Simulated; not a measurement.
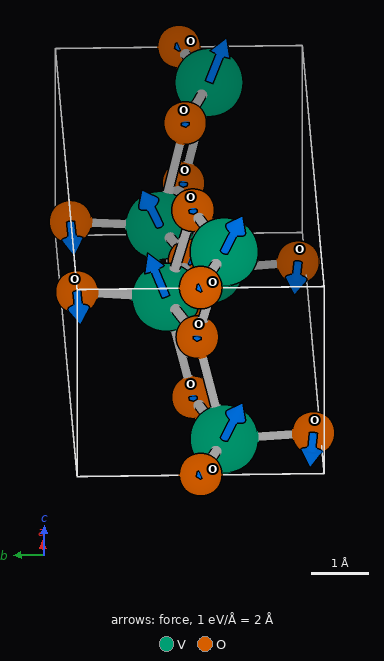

Starting geometry of a crystal of V₂O₅ (set up in Pmn2_1) with the computed forces as blue arrows. Style: ball-and-stick. Shown: the cell of the calculation, from a free direction.

The calculation used an electronic-structure code, DFT, PBE, plane-wave PAW, default files, scalar-relativistic, frozen cores. (plane-wave cutoff 420 eV; k-point mesh 2 × 5 × 6; occupations fermi dirac; smearing width 0.02 eV; no spin polarisation; potentials kind: paw, frozen_core: stored; atoms relaxed in a fixed cell; force threshold 0.02 eV/Å; at most 60 steps)

Question: What follows when this structure is relaxed?

Answer: It isn't relaxed: the largest force vector, on V atoms, is 0.44 eV/Å. The final displacements follow the starting forces only in part (cosine between the two patterns 0.79). The largest moves, 0.072 Å, are those of O atoms. Largest moves by element: O 0.072 Å, V 0.040 Å. The cell doesn't change. Near-neighbour distances that change, for instance: O–V 1.865 → 1.883 Å, O–V 1.899 → 1.883 Å, O–V 2.027 → 2.036 Å. Bond angles that change, for instance: O–V–O 108.4° → 104.5°, O–V–O 100.7° → 104.5°. The space group (tolerance 0.01 Å) goes from Pmn2_1 (No. 31) to Pmmn (No. 59). The energy falls by 5.5 meV per atom in 3 accepted moves (5 points after the start). Largest force component: 0.4 eV/Å at the start, 0.013 eV/Å at the end. The line search rejected the trial step at point 2 of the run, counted from 0. 1 step only repeated the SCF at the same geometry.

Run time: the run behind this (14 atoms in its input) took 94 s of wall time on one thread of Intel Xeon Platinum 8488C (Sapphire Rapids), with a peak memory of 0.62 GiB. The command was `dft run input.yaml --threads 1 --pin off --max-ram 3072MiB --backend cpu --events-out ev --progress --plain --runs-dir out`. The host was shared with other jobs. The program was a development build.
